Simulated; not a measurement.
Input

```
crystal:
  lattice:
    - [5.5675272874, 5.5675272874, -5.5675272874]
    - [-5.5675272874, -5.5675272874, -5.5675272874]
    - [-5.5675272874, 5.5675272874, 5.5675272874]
  atoms:
    - { symbol: Zn, position: [0.5, 0.25, 0.25] }
    - { symbol: Zn, position: [0.75, 0.0, 0.25] }
    - { symbol: Zn, position: [0.75, 0.5, 0.75] }
    - { symbol: Zn, position: [0.0, 0.5, 0.5] }
    - { symbol: Zn, position: [0.25, 0.25, 0.5] }
    - { symbol: Zn, position: [0.5, 0.0, 0.5] }
    - { symbol: Zn, position: [0.75, 0.75, 0.5] }
    - { symbol: Zn, position: [1.0, 0.75, 0.25] }
    - { symbol: Zn, position: [0.5, 0.5, 0.0] }
    - { symbol: Zn, position: [0.75, 0.25, 0.0] }
    - { symbol: Zn, position: [0.0, 0.25, 0.75] }
    - { symbol: Zn, position: [0.25, 1.0, 0.75] }
    - { symbol: Zn, position: [0.5, 0.75, 0.75] }
    - { symbol: Zn, position: [0.0, 0.0, 0.0] }
    - { symbol: Zn, position: [0.25, 0.75, 0.0] }
    - { symbol: Se, position: [0.25, 0.5, 0.0] }
    - { symbol: Se, position: [0.5, 0.25, 0.0] }
    - { symbol: Se, position: [0.75, 0.0, 0.0] }
    - { symbol: Se, position: [0.75, 0.5, 0.5] }
    - { symbol: Se, position: [0.0, 0.5, 0.25] }
    - { symbol: Se, position: [0.25, 0.25, 0.25] }
    - { symbol: Se, position: [0.5, 0.0, 0.25] }
    - { symbol: Se, position: [0.75, 0.75, 0.25] }
    - { symbol: Se, position: [0.0, 0.75, 0.0] }
    - { symbol: Se, position: [0.5, 0.5, 0.75] }
    - { symbol: Se, position: [0.75, 0.25, 0.75] }
    - { symbol: Se, position: [0.0, 0.25, 0.5] }
    - { symbol: Se, position: [0.25, 0.0, 0.5] }
    - { symbol: Se, position: [0.5, 0.75, 0.5] }
    - { symbol: Se, position: [0.0, 0.0, 0.75] }
    - { symbol: Se, position: [0.25, 0.75, 0.75] }
total_charge: -2
basis:
  ecutwfc: 420
  xc_grid: 2
kpoints:
  mp_grid: { grid: [2, 2, 2], shift: [0.5, 0.5, 0.5] }
hamiltonian:
  xc: lda
scf:
  occupations: { method: gaussian, width: 0.02 }
output:
  forces: true
  stress: false
  eigenvalues: true
  write_density: true
  write_potential: true
  elf: true
  volumetric_format: npy
relax:
  adjacent_minimum: "off"
  f_tol: 0.02
  max_steps: 60
```

Launched as:

```sh
dft run input.yaml --threads 8 --pin off --max-ram 20480MiB --backend cpu --events-out ev --progress --plain --runs-dir out
```

The fields are those of the relaxed geometry.

Computed with an electronic-structure code, DFT LDA, scalar-relativistic, plane waves, PAW.

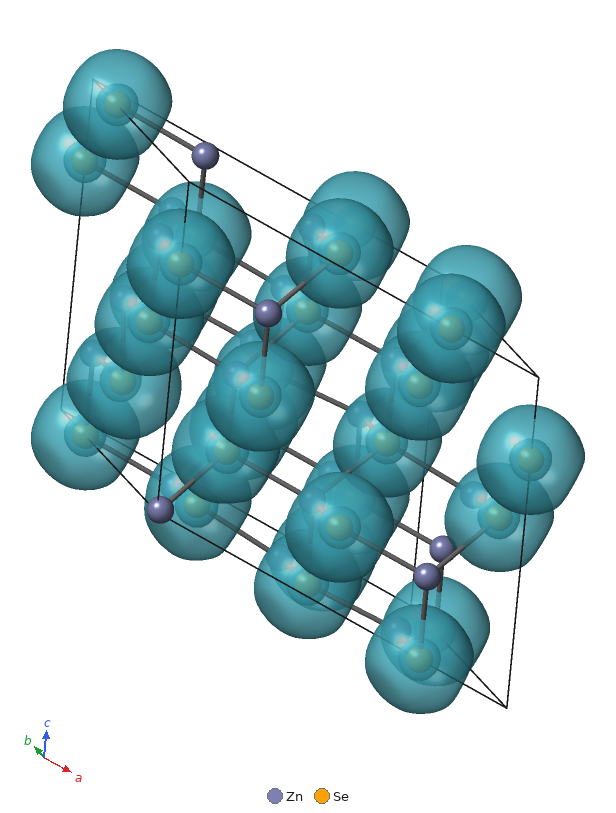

Zn$_{15}$Se$_{16}$ (cell charge −2, with a compensating background) (cell with a defect). Isosurface of the ELF at 0.6 (cyan), seen slightly off an axis. Only the valence region is drawn (cores and ρ < 0.01 e/Å³ removed). Sticks mark near contacts.

Core electrons are frozen (PAW), and the valence fields are smoothed inside the atomic spheres.

Where are the electrons localised?

The surface consists of 16 regions wrapped around Se (the valence shell of each), counted in one cell of 31 atoms. Regions shared between cells count once.

Values along some short contacts:
Zn–Se (2.37 Å): the ELF is about 0.60 at the midpoint. Zn–Se (2.42 Å): the ELF is about 0.60 at the midpoint.

Does the calculation give a band gap?

It is gapped, with a Kohn–Sham gap of 2.9 eV on the k-point mesh (the band edges may lie off the mesh, which would make the gap smaller).

Time and hardware: the LDA relaxation behind this (31 atoms in its input) needed 46 s of wall time on 8 threads of Intel Xeon Platinum 8259CL (Skylake/Cascade Lake), with a peak memory of 2.1 GiB. The host was shared, so the time is rough. The program was a development build.
